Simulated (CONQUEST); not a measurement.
## AlN: 7 runs along one coordinate

System: AlN (F-43m, 4 atoms in the cell).
Method: Kohn-Sham DFT of a periodic cell, LDA, PseudoDojo NC LDA, no spin polarisation (CONQUEST 1.3).

The 7 runs differ only in the geometry, by an even scaling of the cell at fixed fractional positions. The structure derives from a Materials Project entry.

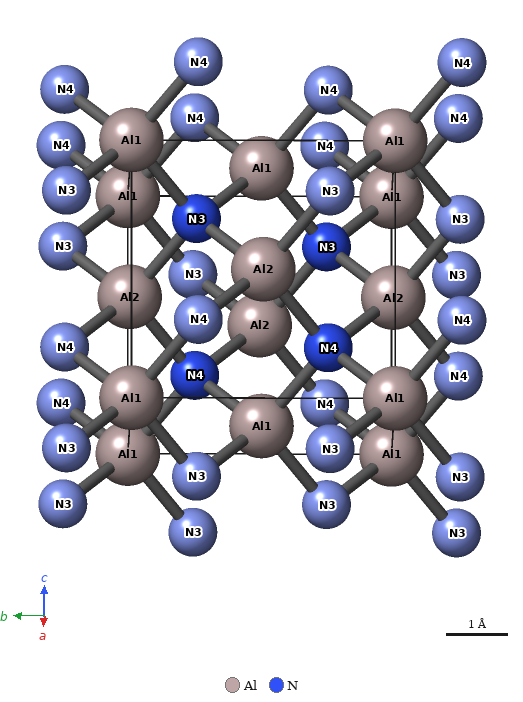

Figure 1. The structure of run 4 (ball-and-stick view of the cell 2 times as large as that of the calculation, set on its symmetry axes, seen at an oblique angle; neighbours outside the cell are drawn fainter; atoms are numbered from 1 in the order of the input).

### Input of run 4
```
IO.Title AlN
IO.Coordinates coords.dat
IO.FractionalAtomicCoords T
IO.Iprint 2
IO.Iprint_init 1
General.NumberOfSpecies 2
General.PseudopotentialType hamann
AtomMove.TypeOfRun static
AtomMove.FullStress T
Grid.PointsAlongX 36
Grid.PointsAlongY 36
Grid.PointsAlongZ 48
DM.SolutionMethod diagon
Diag.MPMesh T
Diag.GammaCentred T
Diag.MPMeshX 9
Diag.MPMeshY 9
Diag.MPMeshZ 6
Diag.kT 0.00183747
minE.SCTolerance 1e-6
SC.MaxIters 100
IO.AtomChargeOutput T
%block ChemicalSpeciesLabel
1 26.980 Al
2 14.010 N
%endblock
```

Command:
```bash
Conquest
```

Lattice vectors (Å) and fractional positions of run 4:
```
   3.088633    0.000000    0.000000
   0.000000    3.088633    0.000000
   0.000000    0.000000    4.367987
Al  0.000000  0.000000  0.000000
Al  0.500000  0.500000  0.500000
N   0.000000  0.500000  0.750000
N   0.500000  0.000000  0.250000
```

Run 5 has the same physical settings and fractional positions; its lattice vectors (Å) are:
```
   3.109088    0.000000    0.000000
   0.000000    3.109088    0.000000
   0.000000    0.000000    4.396915
```

### Results, with one run withheld

| run | volume per atom (Å³) | free energy per atom, from the lowest run given (meV) | pressure (GPa) | gap on the mesh (eV) |
| --- | --- | --- | --- | --- |
| 1 | 9.792 | 18.48 | 12.08 | 3.24 |
| 2 | 10.001 | 5.95 | 7.29 | 3.23 |
| 3 | 10.209 | 0.00 | 1.82 | 3.22 |
| 4 | 10.417 | 0.26 | −2.15 | 3.21 |
| 5 | 10.626 | ? | ? | ? |
| 6 | 10.834 | 14.48 | −8.74 | 3.20 |
| 7 | 11.042 | 27.88 | −11.81 | 3.19 |

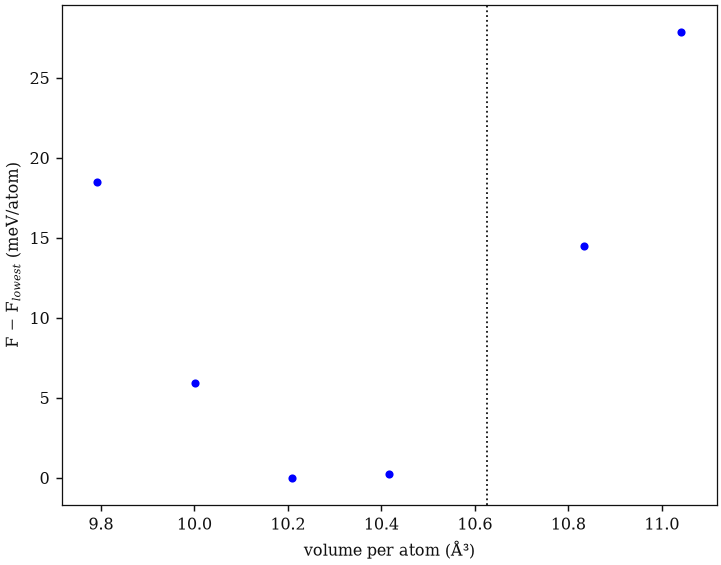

Figure 2. Free energy per atom of the runs given; the dotted line marks run 5.

Estimate the energy of run 5 from the others.

A cubic polynomial in V^(−2/3) (the Birch–Murnaghan form), fitted to the 6 runs given, misses them by at most 0.16 meV per atom. With x = V^(−2/3) − 0.21033 Å⁻², it reads F = −0.38408 − 489.48 x + 3.3193e+05 x² + 1.433e+06 x³ (meV per atom). At run 5 it gives 5.15 meV per atom, and the run itself gives 5.17. The slope of the fit gives a pressure −dF/dV of −5.65 GPa there, and the run prints −5.53 GPa. The two needn't agree exactly: the fit is approximate, and the printed stress carries an error of its own. The fit has its minimum at 10.313 Å³ per atom, where V d²F/dV² gives 206 GPa: the bulk modulus at this level, since symmetry fixes the shape and the positions. The gap on the mesh goes, without turning, from 3.24 eV in run 1 to 3.19 eV in run 7; run 5 has 3.21 eV. These are gaps of this functional on this mesh, which can miss the band edges; they aren't the measured gap.

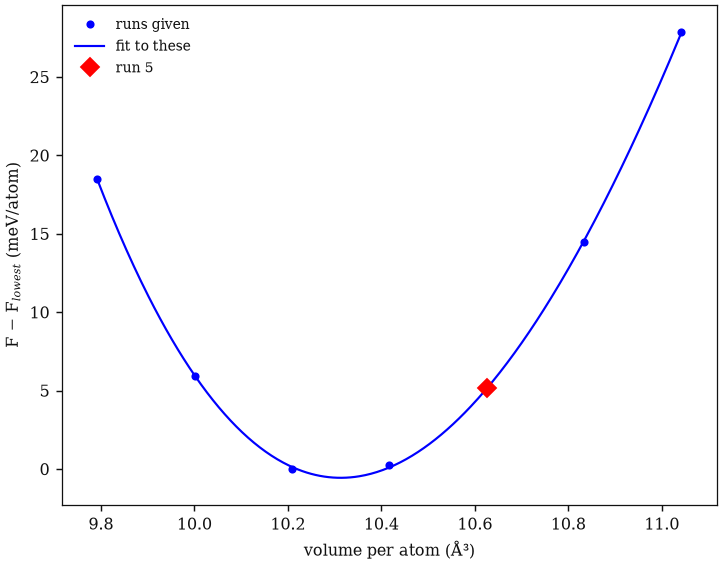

Figure 3. The fit and the withheld run.

### Some lines of the output (run 5)
```
[...]
      Using Fermi-Dirac smearing
          DFT Total Energy                 :       -25.407132479920545 Ha
          DFT Total Energy                 :       -25.619023929101434 Ha
          DFT Total Energy                 :       -25.654344758621349 Ha
          DFT Total Energy                 :       -25.654492860854138 Ha
          DFT Total Energy                 :       -25.654493433543564 Ha
          DFT Total Energy                 :       -25.654493434165250 Ha
          DFT Total Energy                 :       -25.654493434277803 Ha
      |* DFT total energy        =       -25.654493434277803 Ha
    force: Average pressure:     -5.52720957 GPa
```

Notes: With a small basis of atomic orbitals these values can differ much from converged plane-wave results.

Run times: 7 timed runs behind this (LDA equation of state) took 94 s to 1.9 min of wall time each (median 1.8 min), on one thread of Intel Xeon Platinum 8559C (Emerald Rapids). The hosts were shared with other jobs, which can slow a run.
